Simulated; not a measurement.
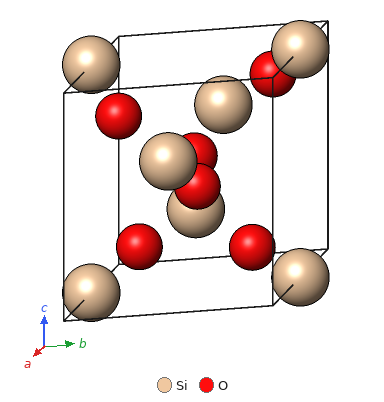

Shown here is a spheres-only view of the crystal, taken slightly off an axis. Atoms at the boundary of the simulation cell (the box) are drawn once for each face, edge or corner they touch.

```yaml
crystal:
  lattice:
    - [5.06574, 0.00000, 0.00000]
    - [-2.53287, 4.38706, 0.00000]
    - [0.00000, 0.00000, 5.53290]
  atoms:
    - { symbol: Si, position: [0.50000, 0.00000, 0.00000] }
    - { symbol: Si, position: [0.50000, 0.50000, 0.33333] }
    - { symbol: Si, position: [0.00000, 0.50000, 0.66667] }
    - { symbol: O, position: [0.41570, 0.20785, 0.16667] }
    - { symbol: O, position: [0.20785, 0.41570, 0.50000] }
    - { symbol: O, position: [0.79215, 0.20785, 0.83333] }
    - { symbol: O, position: [0.58430, 0.79215, 0.16667] }
    - { symbol: O, position: [0.79215, 0.58430, 0.50000] }
    - { symbol: O, position: [0.20785, 0.79215, 0.83333] }
```

Computational set-up: unnamed code, DFT, PAW plane waves, r2SCAN, plane-wave cutoff 500 eV, a 6×6×5 k-point grid, Fermi-Dirac smearing of 0.1 eV, no spin polarisation.

Q: Give the Bader charge of each element.

A: Si +3.37 e; O -1.69 e.

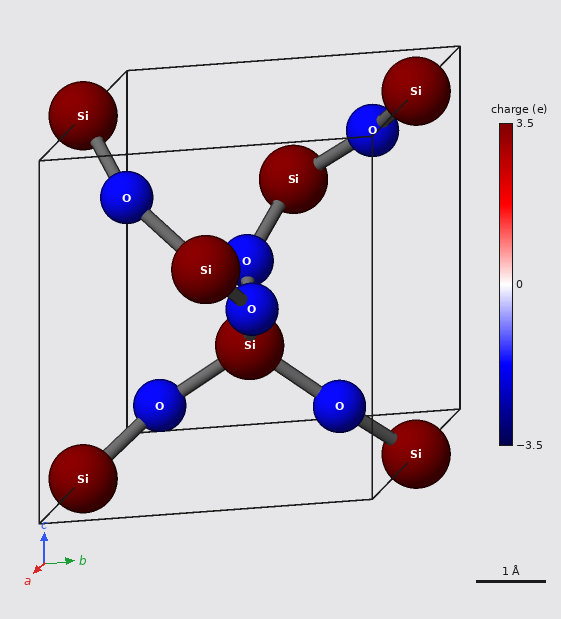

The atoms coloured by those charges.

The model is a measured structure from the Crystallography Open Database, scaled to 104.2 % of the listed volume; its atoms and cell weren't optimised. A calculation with the program used it as input.

Time and hardware: the run behind this (9 atoms in its input) needed 89 s (wall time) on one thread (processor not recorded). The program was a development build.
